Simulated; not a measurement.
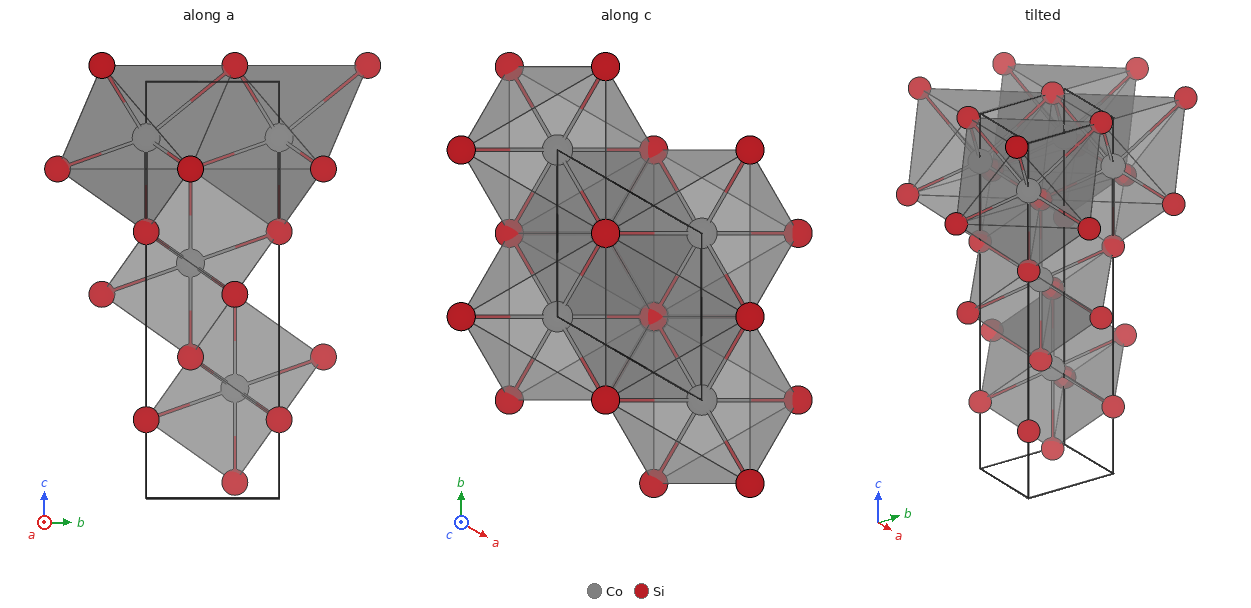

A polyhedral rendering, viewed along the a axis, along the c axis and slightly off an axis. The frame is the conventional unit cell; atoms at its boundary are shown with their periodic copies. Some neighbours outside the box are added. Cell: a = 3.757 Å, b = 3.757 Å, c = 10.202 Å, α = 90.00°, β = 90.00°, γ = 120.00°.

Summary of the structure:

- It has the composition CoSi₂.
- The symmetry is that of P3m1 (No. 156), on a primitive hexagonal lattice.
- Counting shared atoms by their share gives 3 Co, 6 Si, or 9 atoms.
- Co takes three kinds of site: 1a with seven Si at about 2.3 to 2.8 Å; 1c with eight Si in a cubic arrangement at about 2.3 Å; 1b with eight Si in a cubic arrangement at about 2.3 Å.
- The bonds build a three-dimensional framework.

Its origin is a structure as deposited in the Crystallography Open Database. The crystal was then opened or pressed together across a cut. The program was used for an electronic-structure calculation on it.

At this level of theory the run's own cell isn't at rest (stretched, at -7 GPa and forces up to 1.9 eV/Å), so its distances can differ from those at equilibrium, the more so the softer the solid.

Timing: the PBEsol single point behind this (9 atoms in its input) took 33 s on 2 threads of Arm Neoverse V1, with a peak memory of 0.67 GiB. The command was `dft run input.yaml --threads 2 --pin off --max-ram 5120MiB --backend cpu --events-out ev --progress --plain --runs-dir out`. The host was shared with other jobs. The program was a development build.
